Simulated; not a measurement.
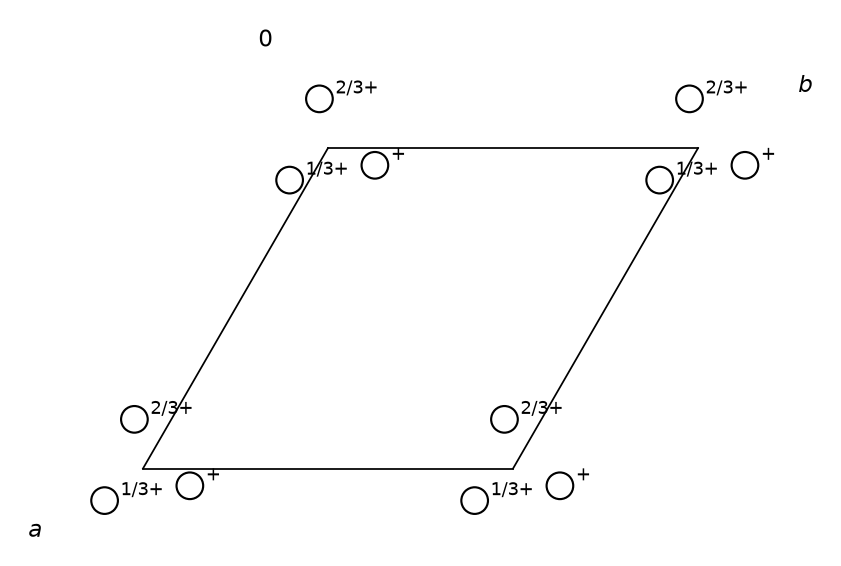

General positions of a space group, projected down c, computed from the operations of a computed or model structure of composition PNO.

A circle is a general position, a comma marks the mirror image, + and − with a fraction give the height (along the projection axis: ½+ is ½ plus the coordinate, − is its negative), and a split circle stands for two positions above each other.

Which space group is it?

No. 145, P3_2; primitive trigonal (hexagonal lattice), point group 3, 3 general positions a cell.

Write the general positions (in any order).

x, y, z; −y, x−y, z+2/3; −x+y, −x, z+1/3

Cost: a run of the r2SCAN+rVV10 relaxation behind this needed 81 s of wall time on 2 threads of AMD EPYC 7R13 (Zen 3). Shared host; development build.
